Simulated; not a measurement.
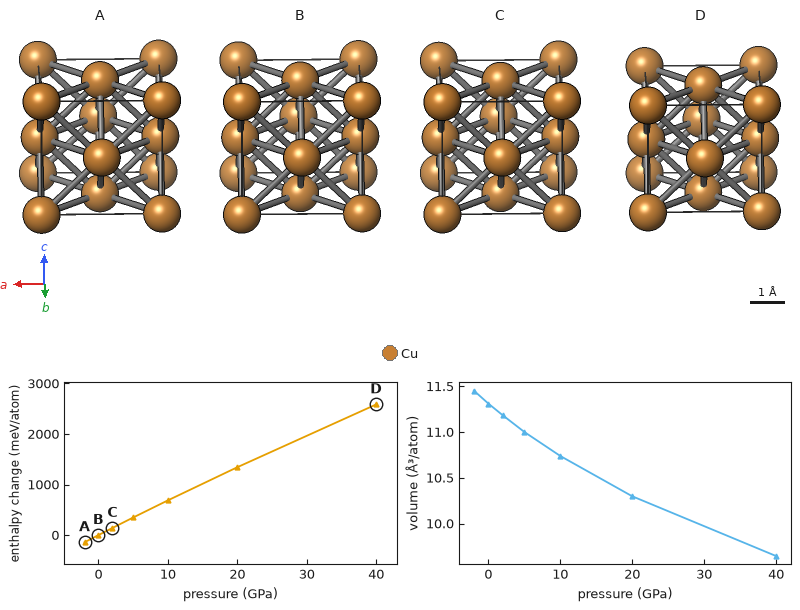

Members of a series of calculations on crystalline Cu (set up in Fm-3m), marked on the first curve. The picture is a ball-and-stick view of the conventional cell (4 times the calculation's cell), seen from a free direction. Lengths and directions refer to the drawn axes.

These are results of DFT PBEsol, scalar-relativistic, plane waves, PAW, not measurements. Set-up: plane-wave cutoff 420 eV; occupations gaussian; smearing width 0.1 eV; no spin polarisation. The k-mesh is chosen for each cell (20×20×20, 22×22×22).

### Describe the series.

The structure is relaxed at several pressures. A (pressure −2.0 GPa): enthalpy change −142 meV/atom, volume 11.45 Å³ per atom. B (pressure 0.0 GPa): enthalpy change 0.0 meV/atom, volume 11.31 Å³ per atom. C (pressure 2.0 GPa): enthalpy change 140 meV/atom, volume 11.18 Å³ per atom. D (pressure 40.0 GPa): enthalpy change 2586 meV/atom, volume 9.64 Å³ per atom. The rest compares A with D. The volume changes by −15.8 %, with a = b = c 3.578 → 3.379 Å (−5.6 %). Among the bonded contacts that change: Cu–Cu 2.530 → 2.389 Å.

Timing: 7 of the runs behind this took 9.4 to 16 s of wall time each (median 13 s), on one thread of Arm Neoverse V1 or Intel Xeon Platinum 8259CL (Skylake/Cascade Lake). Among them: PBEsol cell relaxation, 15 s. The hosts were shared with other jobs. The program was a development build.
